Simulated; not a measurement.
# Calculations on CsHgBr3

## 1. Relaxation

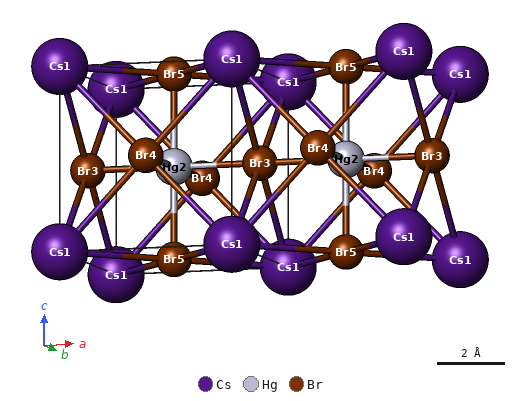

Solid CsHgBr₃ (set up in P4/mmm), before the relaxation. A ball-and-stick model of the cell of the calculation, repeated 2 × 1 × 1 with one cell outlined, seen from a free direction.

Case: biaxial strain in the a-b plane of -2.0 %; c and atoms relaxed.

Level of theory: DFT PBEsol, scalar-relativistic, plane waves, PAW.

Input
```yaml
crystal:
  lattice:
    - [5.4232674971, 0.0, 0.0]
    - [0.0, 5.4232674971, 0.0]
    - [0.0, 0.0, 5.6003537827]
  atoms:
    - { symbol: Cs, position: [0.0, 0.0, 0.0] }
    - { symbol: Hg, position: [0.5, 0.5, 0.5] }
    - { symbol: Br, position: [0.0, 0.5, 0.5] }
    - { symbol: Br, position: [0.5, 0.0, 0.5] }
    - { symbol: Br, position: [0.5, 0.5, 0.0] }
basis:
  ecutwfc: 420
kpoints:
  mp_grid: { grid: [6, 6, 6] }
hamiltonian:
  xc: pbesol
scf:
  occupations: { method: gaussian, width: 0.1 }
output:
  forces: true
  stress: true
  eigenvalues: true
relax:
  adjacent_minimum: "off"
  f_tol: 0.008
  max_steps: 40
  cell: { stress_tol: 0.015, fix: [a, b, gamma] }
```

Launched with:
```bash
dft run input.yaml --threads 1 --pin off --max-ram 2560MiB --backend cpu --events-out ev --progress --plain --runs-dir out
```

### Where does the relaxation end?

The atoms keep their places relative to the cell (all moves are under 0.005 Å). Cell: a = b unchanged at 5.423 Å, c 5.600 → 5.633 Å (+0.6 %). Volume +0.6 %. Near-neighbour distances that change, for instance: Hg2–Br5 2.800 → 2.817 Å, Cs1–Br3 3.898 → 3.910 Å. The space group stays P4/mmm (No. 123). The energy falls by 0.8 meV per cell of the calculation in 2 accepted moves (3 points after the start). All forces vanish by symmetry, so only the cell relaxes. The pressure goes from 0.92 to 0.74 GPa. The SCF was repeated once at an unchanged geometry on a basis and grid sized afresh for the cell, which shifted the energy by 0.1 meV per cell of the calculation at most. The run took 48 s on 1 thread of Arm Neoverse V1, on a shared host, peak memory 0.5 GiB.

## 2. Relaxation

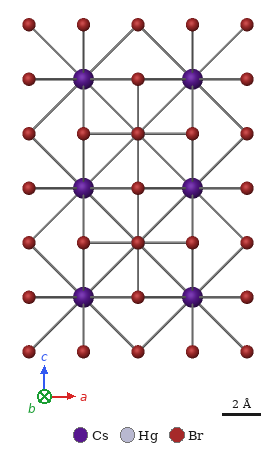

Crystalline CsHgBr₃ (set up in Pm-3m), before the relaxation. Style: ball-and-stick. Shown: the cell of the calculation, repeated 1 × 1 × 2 with one cell outlined, along the b axis.

The calculation used DFT PBEsol, scalar-relativistic, plane waves, PAW.

The input:
```yaml
crystal:
  lattice:
    - [5.77, 0.0, 0.0]
    - [0.0, 5.77, 0.0]
    - [0.0, 0.0, 5.77]
  atoms:
    - { symbol: Cs, position: [0.0, 0.0, 0.0] }
    - { symbol: Hg, position: [0.5, 0.5, 0.5] }
    - { symbol: Br, position: [0.0, 0.5, 0.5] }
    - { symbol: Br, position: [0.5, 0.0, 0.5] }
    - { symbol: Br, position: [0.5, 0.5, 0.0] }
basis:
  ecutwfc: 420
kpoints:
  mp_grid: { grid: [6, 6, 6] }
hamiltonian:
  xc: pbesol
scf:
  occupations: { method: gaussian, width: 0.1 }
output:
  forces: true
  stress: true
  eigenvalues: true
relax:
  adjacent_minimum: "off"
  f_tol: 0.005
  max_steps: 80
  cell: { stress_tol: 0.05 }
```

Run as
```bash
dft run input.yaml --threads 1 --pin off --max-ram 2560MiB --backend cpu --events-out ev --progress --plain --runs-dir out
```

Predict the outcome.

No atom moves by more than 0.005 Å relative to the cell. The volume changes by −11.8 %, with a = b = c 5.770 → 5.534 Å (−4.1 %). Among the contacts that change: Cs1–Br3 4.080 → 3.913 Å, Hg2–Br3 2.885 → 2.767 Å. Over 3 accepted moves (4 points after the start) the energy falls by 42.0 meV per atom. All forces vanish by symmetry, so only the cell relaxes. The pressure goes from −2.59 to −0.01 GPa. At 1 point the geometry stayed and the basis and grid were re-selected for the new cell (energy shift of 0.4 meV per atom at most each time).

The end point in the same view:

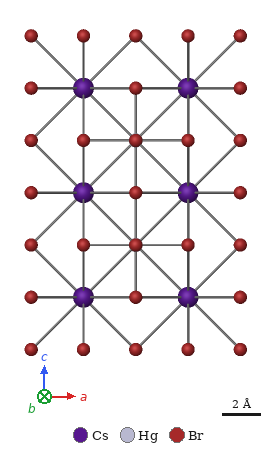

## 3. A change

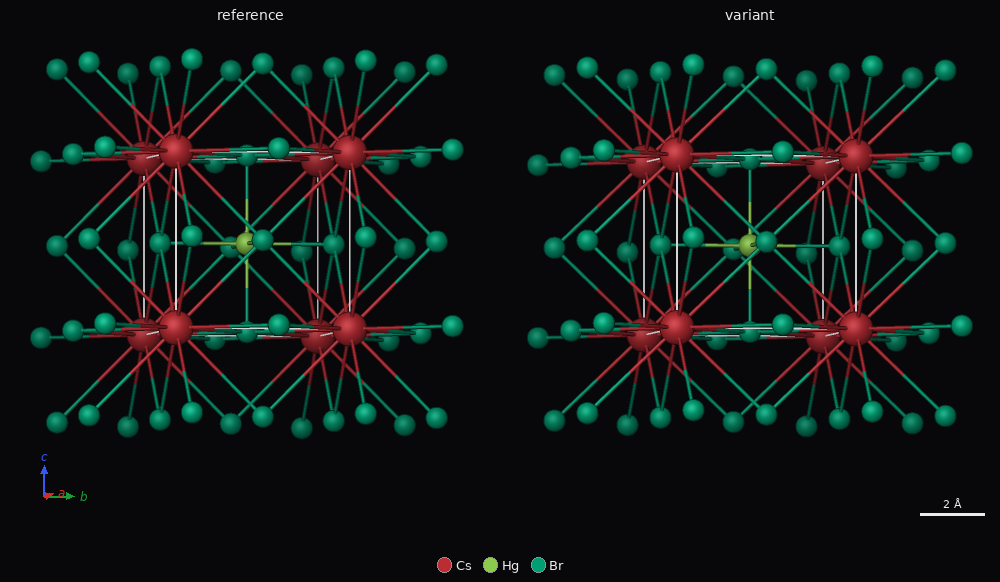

Left: a crystal of CsHgBr3 (set up in Pm-3m). Right: the same structure after one change, at the same scale. Style: ball-and-stick. Shown: the cell of the calculation, from a free direction.

Level of theory: DFT PBEsol, scalar-relativistic, plane waves, PAW. (plane-wave cutoff 420 eV; k-point mesh 6 × 6 × 6; occupations gaussian; smearing width 0.1 eV; no spin polarisation)

**What was changed?**

Biaxial strain in the a–b plane, +3.0 %, is applied. The c axis and the atoms are relaxed.

**What does the change do?**

Energy change: +8.7 meV per atom. The pressure goes from 0.0 to −0.9 GPa. The principal stresses (compression positive) are 0.0 GPa along c and −1.3 GPa across it. Cell: a = b 5.534 → 5.700 Å (+3.0 %), c 5.534 → 5.415 Å (−2.2 %). Volume +3.8 %. No atom moves by more than 0.005 Å relative to the cell. Some distances before and after: Br–Cs 3.913 → 3.931 to 4.030 Å, Br–Hg 2.767 → 2.707 to 2.850 Å. The space group (tolerance 0.01 Å) goes from Pm-3m (No. 221) to P4/mmm (No. 123).
